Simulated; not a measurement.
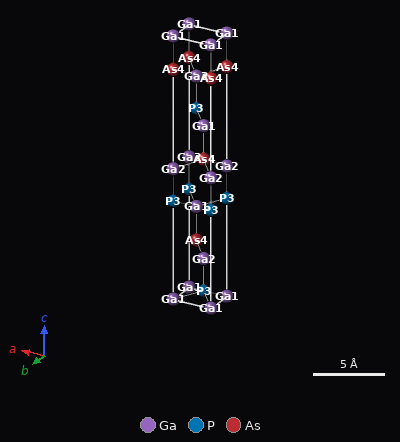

Figure 1. The structure as given in the input (ball-and-stick view of the cell 3 times as large as that of the calculation, set on its symmetry axes, seen at an oblique angle; atoms are numbered from 1 in the order of the input).

**Two runs on Ga$_{2}$AsP**

System: Ga$_{2}$AsP (4 atoms in the cell).
Method of run A: DFT PBE, scalar-relativistic, plane waves, PAW, no spin polarisation.

The structure derives from a Materials Project entry. Text and figures count atoms from 1; the logs count them from 0 in places.

### Input file, run A
```yaml
crystal:
  lattice:
    - [1.965109438, 1.134556463, 6.4172648725]
    - [-1.965109438, 1.134556463, 6.4172648725]
    - [0.0, -2.2691129261, 6.4172648725]
  atoms:
    - { symbol: Ga, position: [0.9975557, 0.9975557, 0.9975557] }
    - { symbol: Ga, position: [0.50249104, 0.50249104, 0.50249104] }
    - { symbol: P, position: [0.62501978, 0.62501978, 0.62501978] }
    - { symbol: As, position: [0.12493347, 0.12493347, 0.12493347] }
basis:
  ecutwfc: 420
kpoints:
  mp_grid: { grid: [12, 12, 12] }
hamiltonian:
  xc: pbe
scf:
  occupations: { method: gaussian, width: 0.02 }
output:
  forces: true
  stress: true
  eigenvalues: true
  populations: true
```

Launched with:
```bash
dft run input.yaml --threads 1 --pin off --max-ram 2560MiB --backend cpu --events-out ev --progress --plain --runs-dir out
```

Hardware: 1 thread of Intel Xeon @ 2.70GHz, 189 GiB of memory available, shared host.

### Output, shortened to warnings, some set-up lines, iterations and results (run A)
```
Basis set: ecut = 420 eV, 1701 PW (Γ), FFT grids on a1−a3, a2−a3, a3, exchange–correlation on 54×54×96 points (8 copies of the dense FFT grid, shifted against one another)
Symmetry: 6 space group operations
k-points: 189 of 1728 (time reversal used)
Initial density: superposition of atomic densities (neutral atoms: chi_scale 0, normalization atom), corrected by the library's trained network
[...]
SCF iter   1: F=—  HF=-13179.354973 eV  |F-HF|=—  |Δ(HF+E_count)|=         —  Δρ=1.73e-3  dr2=4.58e-3  ethr=1.77e-3  ⟨swp⟩=6.9  Hψ=23758  notcnv=0
SCF iter   2: F=—  HF=-13179.352270 eV  |F-HF|=—  |Δ(HF+E_count)|=   2.70e-3  Δρ=1.08e-3  dr2=1.11e-3  ethr=9.97e-6  ⟨swp⟩=2.3  Hψ=11072  notcnv=0  defer=189
SCF iter   3: F=—  HF=-13179.352111 eV  |F-HF|=—  |Δ(HF+E_count)|=   1.59e-4  Δρ=4.51e-4  dr2=3.17e-4  ethr=2.41e-6  ⟨swp⟩=2.1  Hψ=7980  notcnv=0  defer=189
SCF iter   4: F=—  HF=-13179.352163 eV  |F-HF|=—  |Δ(HF+E_count)|=   5.16e-5  Δρ=1.92e-4  dr2=4.16e-5  ethr=6.89e-7  ⟨swp⟩=2.0  Hψ=6610  notcnv=0  defer=189
SCF iter   5: F=—  HF=-13179.352197 eV  |F-HF|=—  |Δ(HF+E_count)|=   3.47e-5  Δρ=4.83e-5  dr2=2.96e-6  ethr=9.04e-8  ⟨swp⟩=2.0  Hψ=8513  notcnv=0  defer=189
SCF iter   6: F=—  HF=-13179.352202 eV  |F-HF|=—  |Δ(HF+E_count)|=   4.56e-6  Δρ=1.69e-5  dr2=3.50e-7  ethr=6.43e-9  ⟨swp⟩=2.2  Hψ=9540  notcnv=0  defer=189
SCF iter   7: F=-13179.352202 eV  HF=-13179.352202 eV  |F-HF|=6.90e-8  |Δ(HF+E_count)|=   1.13e-7  Δρ=6.95e-6  dr2=3.26e-8  ethr=2.17e-10  ⟨swp⟩=9.1  Hψ=28661  notcnv=0
SCF 1 converged in 7 iterations: F = -13179.352202 eV  dr2 = 3.26e-8
SCF converged after 7 iterations
Free energy (F): -13179.352202 eV
Harris-Foulkes:  -13179.352202 eV  (|F-HF|=6.90e-8)
Internal energy: -13179.352202 eV  (E = F + TS)
E sigma→0 (E₀):  -13179.352202 eV
Fermi energy:    8.218764 eV
--- Per-component energies (eV) ---
  E_band       = -373.570278
  E_kinetic    = 405.509960
  E_local      = -6386.627279  (includes V_loc(G=0)·N_el)
  E_nonlocal   = 212.969303
  E_hartree    = 3124.771448
  E_xc         = -279.157568
  E_vxc        = -256.410115  (∫ρ·V_xc dr)
  E_paw        = -6382.644120  (= ΣΔE_a)
  E_vpaw       = -598.555084  (= ΣTr[D̂ρ^β])
  E_aug_tail   = -0.000229  (compensation charges beyond the density's cutoff)
  E_ewald      = -3874.173718
  E_smearing   = -0.000000  (= −TS)
  E_closure    = 0.000000  (closes the sum)
  Σ components = -13179.352202   (vs F -13179.352202, Δ=0.00e0)
--- Forces (eV/Å), atoms counted from 1 ---
  atom   1  Ga     0.00000000     0.00000000    -0.03119646
  atom   2  Ga     0.00000000    -0.00000000     0.03753364
  atom   3  P      0.00000000    -0.00000000     0.03156586
  atom   4  As     0.00000000     0.00000000    -0.03789305
  max |Σ_I F_I| component: 9.98e-6 eV/Å
--- Stress (GPa, compression-positive) ---
        2.634708       0.000000       0.000000
        0.000000       2.634708      -0.000000
        0.000000      -0.000000       2.724241
  P = ⅓ Tr σ = 2.6646 GPa (26.646 kbar)
--- Löwdin populations: 4 sites ---
  site symbol       q [e]
     0     Ga     12.9373
     1     Ga     12.9564
     2      P      4.9996
     3     As     15.0146
  spilling = 0.002001 (of n_electrons = 46.000000)
```

For run B the input was changed thus:
```diff
-    - [1.965109438, 1.134556463, 6.4172648725]
-    - [-1.965109438, 1.134556463, 6.4172648725]
-    - [0.0, -2.2691129261, 6.4172648725]
+    - [2.0079026608, 1.1592631417, 6.5620644492]
+    - [-2.0079026608, 1.1592631417, 6.5620644492]
+    - [0.0, -2.3185262834, 6.5620644492]
-    - { symbol: Ga, position: [0.9975557, 0.9975557, 0.9975557] }
-    - { symbol: Ga, position: [0.50249104, 0.50249104, 0.50249104] }
-    - { symbol: P, position: [0.62501978, 0.62501978, 0.62501978] }
-    - { symbol: As, position: [0.12493347, 0.12493347, 0.12493347] }
+    - { symbol: Ga, position: [0.9975163251, 0.9975163251, 0.9975163251] }
+    - { symbol: Ga, position: [0.5025674039, 0.5025674039, 0.5025674039] }
+    - { symbol: P, position: [0.6249346331, 0.6249346331, 0.6249346331] }
+    - { symbol: As, position: [0.124981628, 0.124981628, 0.124981628] }
+  n_extra_bands: 2
-  populations: true
```

How does run B compare with run A?

With the same functional and potentials, run B lies 2.3 meV per atom lower. The gap on the mesh goes from 1.00 to 0.52 eV. The pressure goes from 2.66 to −1.88 GPa. The largest force goes from 0.038 to 0.007 eV/Å. The volume per atom goes from 21.46 to 22.91 Å³. The number of SCF iterations is the same. The plane waves at Γ go from 1701 to 1779.

### Output, shortened to warnings, some set-up lines, iterations and results (run B)
```
Basis set: ecut = 420 eV, 1779 PW (Γ), FFT grids on a1−a3, a2−a3, a3, exchange–correlation on 54×54×96 points (8 copies of the dense FFT grid, shifted against one another)
Symmetry: 6 space group operations
k-points: 189 of 1728 (time reversal used)
Initial density: superposition of atomic densities (neutral atoms: chi_scale 0, normalization atom), corrected by the library's trained network
[...]
SCF iter   1: F=—  HF=-13179.363933 eV  |F-HF|=—  |Δ(HF+E_count)|=         —  Δρ=1.69e-3  dr2=4.69e-3  ethr=1.77e-3  ⟨swp⟩=6.5  Hψ=20368  notcnv=0
SCF iter   2: F=—  HF=-13179.361267 eV  |F-HF|=—  |Δ(HF+E_count)|=   2.67e-3  Δρ=9.84e-4  dr2=1.28e-3  ethr=1.02e-5  ⟨swp⟩=2.3  Hψ=10116  notcnv=0
SCF iter   3: F=—  HF=-13179.361293 eV  |F-HF|=—  |Δ(HF+E_count)|=   2.58e-5  Δρ=5.02e-4  dr2=3.19e-4  ethr=2.78e-6  ⟨swp⟩=2.0  Hψ=8293  notcnv=0
SCF iter   4: F=—  HF=-13179.361288 eV  |F-HF|=—  |Δ(HF+E_count)|=   5.33e-6  Δρ=2.09e-4  dr2=5.57e-5  ethr=6.94e-7  ⟨swp⟩=2.0  Hψ=8127  notcnv=0
SCF iter   5: F=—  HF=-13179.361350 eV  |F-HF|=—  |Δ(HF+E_count)|=   6.26e-5  Δρ=7.02e-5  dr2=3.81e-6  ethr=1.21e-7  ⟨swp⟩=2.0  Hψ=8127  notcnv=0
SCF iter   6: F=—  HF=-13179.361353 eV  |F-HF|=—  |Δ(HF+E_count)|=   2.08e-6  Δρ=1.48e-5  dr2=2.09e-7  ethr=8.29e-9  ⟨swp⟩=2.0  Hψ=9072  notcnv=0
SCF iter   7: F=-13179.361353 eV  HF=-13179.361353 eV  |F-HF|=2.19e-8  |Δ(HF+E_count)|=   3.24e-7  Δρ=5.71e-6  dr2=3.39e-8  ethr=2.17e-10  ⟨swp⟩=6.9  Hψ=22766  notcnv=0
SCF 1 converged in 7 iterations: F = -13179.361353 eV  dr2 = 3.39e-8
SCF converged after 7 iterations
Free energy (F): -13179.361353 eV
Harris-Foulkes:  -13179.361353 eV  (|F-HF|=2.19e-8)
Internal energy: -13179.361353 eV  (E = F + TS)
E sigma→0 (E₀):  -13179.361353 eV
Fermi energy:    7.151570 eV
--- Per-component energies (eV) ---
  E_band       = -405.872317
  E_kinetic    = 401.832542
  E_local      = -6518.377487  (includes V_loc(G=0)·N_el)
  E_nonlocal   = 213.019092
  E_hartree    = 3175.663284
  E_xc         = -277.243454
  E_vxc        = -253.844290  (∫ρ·V_xc dr)
  E_paw        = -6383.276743  (= ΣΔE_a)
  E_vpaw       = -599.838614  (= ΣTr[D̂ρ^β])
  E_aug_tail   = -0.000213  (compensation charges beyond the density's cutoff)
  E_ewald      = -3790.978374
  E_smearing   = -0.000000  (= −TS)
  E_closure    = 0.000000  (closes the sum)
  Σ components = -13179.361353   (vs F -13179.361353, Δ=0.00e0)
--- Forces (eV/Å), atoms counted from 1 ---
  atom   1  Ga     0.00000000     0.00000000    -0.00280388
  atom   2  Ga     0.00000000     0.00000000     0.00724255
  atom   3  P      0.00000000    -0.00000000     0.00202753
  atom   4  As     0.00000000     0.00000000    -0.00646490
  max |Σ_I F_I| component: 1.30e-6 eV/Å
--- Stress (GPa, compression-positive) ---
       -1.875474       0.000000       0.000000
        0.000000      -1.875474       0.000000
        0.000000       0.000000      -1.889200
  P = ⅓ Tr σ = -1.8800 GPa (-18.800 kbar)
```

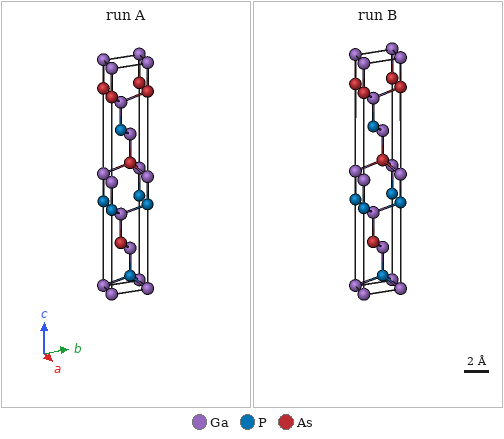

Figure 2. The two input geometries at one scale (ball-and-stick view of the cell 3 times as large as that of the calculation, set on its symmetry axes, seen slightly off an axis). No atom moves by more than 0.005 Å relative to the cell. The drawn cell changes as follows: a = b 3.930 → 4.016 Å (+2.2 %), c 19.252 → 19.686 Å (+2.3 %); the volume changes by +6.8 %. Among the contacts that change: As–Ga 2.452 → 2.509 Å, As–Ga 2.424 → 2.477 Å, Ga–P 2.391 → 2.444 Å, Ga–P 2.359 → 2.409 Å.

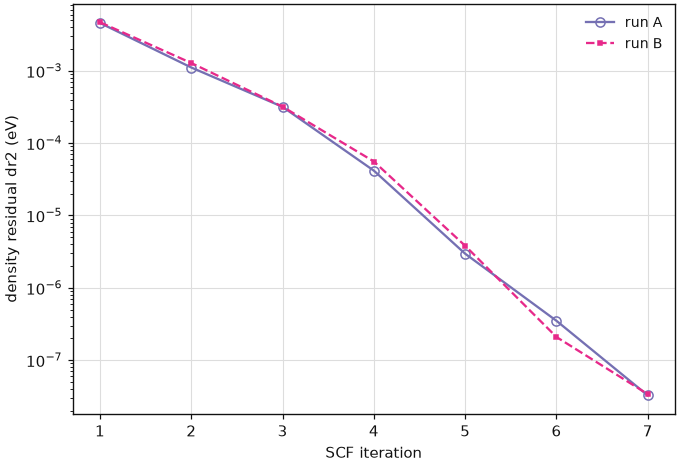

Figure 3. Convergence of the two runs: density residual dr2 against the SCF iteration. Run A takes 7 iterations in all, and run B takes 7.

### The two runs side by side

| quantity | run A | run B |
| --- | --- | --- |
| outcome | converged | converged |
| free energy per atom (eV) | −3294.8381 | −3294.8403 |
| gap on the mesh (eV) | 1.00 | 0.52 |
| pressure (GPa) | 2.66 | −1.88 |
| volume per atom (Å³) | 21.46 | 22.91 |
| largest force (eV/Å) | 0.038 | 0.007 |
| SCF iterations | 7 | 7 |
| irreducible k-points | 189 | 189 |
| plane waves at Γ | 1701 | 1779 |
| wall time (shared host) | 74 s | 55 s |
